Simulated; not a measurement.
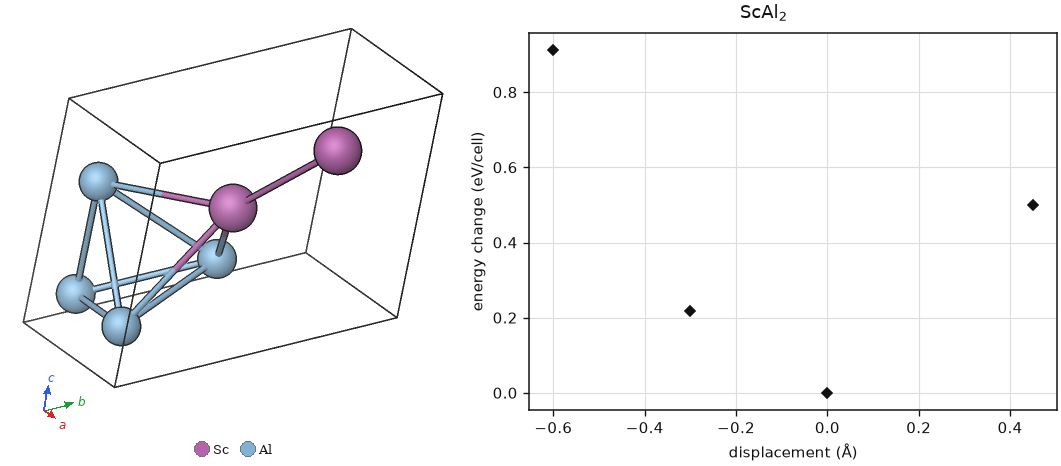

Energy change against displacement for ScAl₂, space group Fd-3m (No. 227). The cell is drawn beside the plot.

The energy rises on both sides of the starting structure, which is therefore the lowest of these points. The energy change is 0.9127 eV/cell at displacement −0.60 Å and 0.4988 eV/cell at 0.45 Å; the lowest computed point is at displacement 0.00 Å (0.0000 eV/cell), and no other minimum shows.

Calculation: one atom of a crystal moved along a line, all else fixed, by plane-wave density functional theory with PAW datasets, free energies less that of the undisturbed cell; scalar-relativistic. Level: PBE, no spin polarisation.

wave cutoff 420 eV; k mesh 12×12×12; occupations Gaussian; smearing width 0.15 eV; k shift (0, 0, 0) (mesh steps); start relaxed; moved atom 3; direction (0.9045, −0.3015, −0.3015) (Cartesian unit vector).

Structure:
```
CELL_PARAMETERS angstrom
0.00000 3.79330 3.79330
3.79330 0.00000 3.79330
3.79330 3.79330 0.00000
ATOMIC_POSITIONS crystal
Sc 0.50000 0.50000 0.50000
Sc 0.75000 0.75000 0.75000
Al 0.12500 0.12500 0.12500
Al 0.62500 0.12500 0.12500
Al 0.12500 0.62500 0.12500
Al 0.12500 0.12500 0.62500
```

Timing: 4 of the runs behind this (PBE single point; inputs of 6 atoms) took 13 s to 2.3 min of wall time each, on one thread of Arm Neoverse V1 or Intel Xeon at 2.7 GHz. Launch command: `dft run input.yaml --threads 1 --pin off --max-ram 2560MiB --backend cpu --events-out ev --progress --plain --runs-dir out`. The hosts were shared, and the program was a development build.
